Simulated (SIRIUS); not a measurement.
System: AgAu (space group R-3m).

Calculation (SIRIUS 7.12.0): all-electron LAPW DFT, no spin polarisation; energies at scaled volumes of the given cell, shape and fractions fixed, counted from the fit's minimum, third-order Birch-Murnaghan fit. All runs: no spin polarisation.

k mesh 11×11×11; occupations Fermi–Dirac; smearing width 0.05 eV; potentials all electron FP LAPW.

Predict the energy against volume, with one curve for each functional. The cases: PBEsol; PBE.

The fitted equilibrium volumes, smallest first, are PBEsol 16.775, PBE 17.823 Å³/atom. The fitted bulk moduli, smallest first, are PBE 117.8, PBEsol 144.6 GPa.

PBEsol:
| volume (Å³/atom) | energy (meV/atom) |
| --- | --- |
| 16.36 | 4.77 |
| 16.71 | 0.15 |
| 17.06 | 2.11 |
| 17.41 | 9.92 |
| 17.76 | 23.08 |
| 18.10 | 40.57 |
| 18.45 | 62.11 |

PBE:
| volume (Å³/atom) | energy (meV/atom) |
| --- | --- |
| 16.36 | 52.43 |
| 16.71 | 29.15 |
| 17.06 | 13.15 |
| 17.41 | 3.67 |
| 17.76 | 0.15 |
| 18.10 | 1.57 |
| 18.45 | 7.60 |

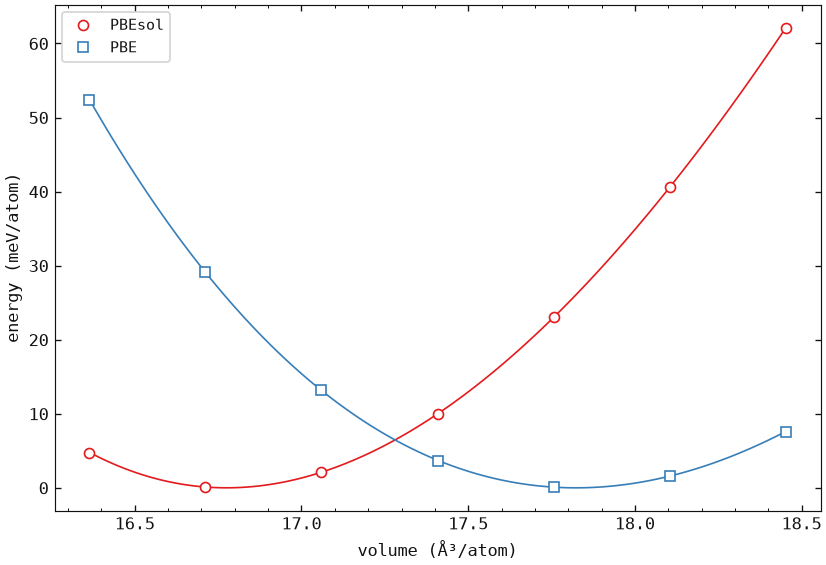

Limits of the calculation: spin-orbit coupling left out, heavy elements; the atomic fractions, and in a volume scan the shape, are frozen while scaling, which makes layered, chain and framework solids too stiff.

Wall time of the runs with 2 atoms in the input: PBE equation of state, 17 min; PBEsol equation of state, 17 min. They ran on one thread of Arm Neoverse V2. Each time covers all that its run computed. The hosts were shared with other jobs, which can slow a run.
